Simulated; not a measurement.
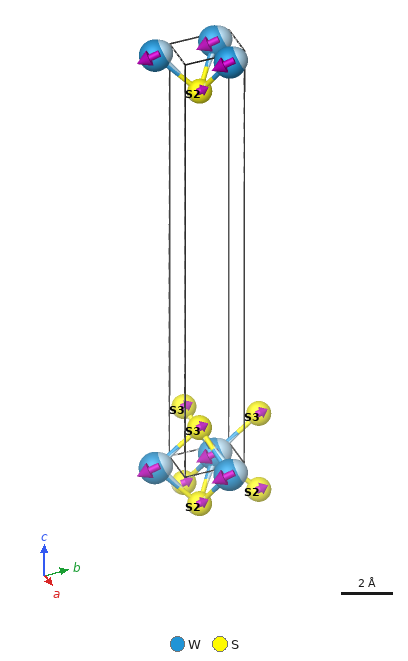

This is a relaxation of crystalline WS$_{2}$ (set up in P1). The starting structure is drawn faded, the final one solid; purple arrows show the displacements, 5 times their true length.

Style: ball-and-stick. Shown: the cell of the calculation, slightly off an axis.

Case: all W atoms moved 0.3 Å in one direction; relaxed back.

Theory: DFT LDA, scalar-relativistic, plane waves, PAW. Settings: plane-wave cutoff 420 eV; k-point mesh 12 × 12 × 2; occupations gaussian; smearing width 0.05 eV; no spin polarisation; cell and atoms relaxed; force threshold 0.01 eV/Å; at most 80 steps.

Question: Which element moves most?

Answer: Tungsten: up to 0.20 Å, against 0.10 Å for sulfur.

Question: What did the optimiser do to the structure, and how much energy did it gain?

Answer: Over 3 accepted moves (4 points after the start) the energy falls by 389 meV per atom. The largest force component goes from 6.3 to 0.0076 eV/Å. The pressure goes from 2.94 to 0.01 GPa. At 1 point the geometry stayed and the basis and grid were re-selected for the new cell (energy shift of less than 0.05 meV per atom at most each time). The W atom moves most relative to the cell: 0.20 Å in a general direction near [−2 −3 0]. By element the largest moves are W 0.20 Å, S 0.10 Å. Cell: a unchanged at 3.125 Å, b 3.125 → 3.123 Å (−0.1 %), c unchanged at 16.953 Å. Volume −0.1 %. Some distances before and after: S–W 2.103 → 2.385 Å, S–W 2.619 → 2.386 Å, S–W 2.545 → 2.386 Å, S–W 2.291 → 2.385 Å. Bond angles that change, for instance: S–W–S 124.2° → 135.6°, S–W–S 90.4° → 81.8°, S–W–S 143.6° → 135.5°. Within 0.06 Å the space group is P1 at the start and P-6m2 at the end; at a tighter tolerance it can be lower.

Limits of the set-up: without a dispersion correction the spacing of layers or molecules that only dispersion holds together is unreliable.

Cost: the LDA cell relaxation behind this (3 atoms in its input) took 46 s (wall time) on 2 threads of Intel Xeon 6975P-C (Granite Rapids), with a peak memory of 0.69 GiB. Launch command: `dft run input.yaml --threads 2 --pin off --max-ram 5120MiB --backend cpu --events-out ev --progress --plain --runs-dir out`. The host was shared, and the program was a development build.
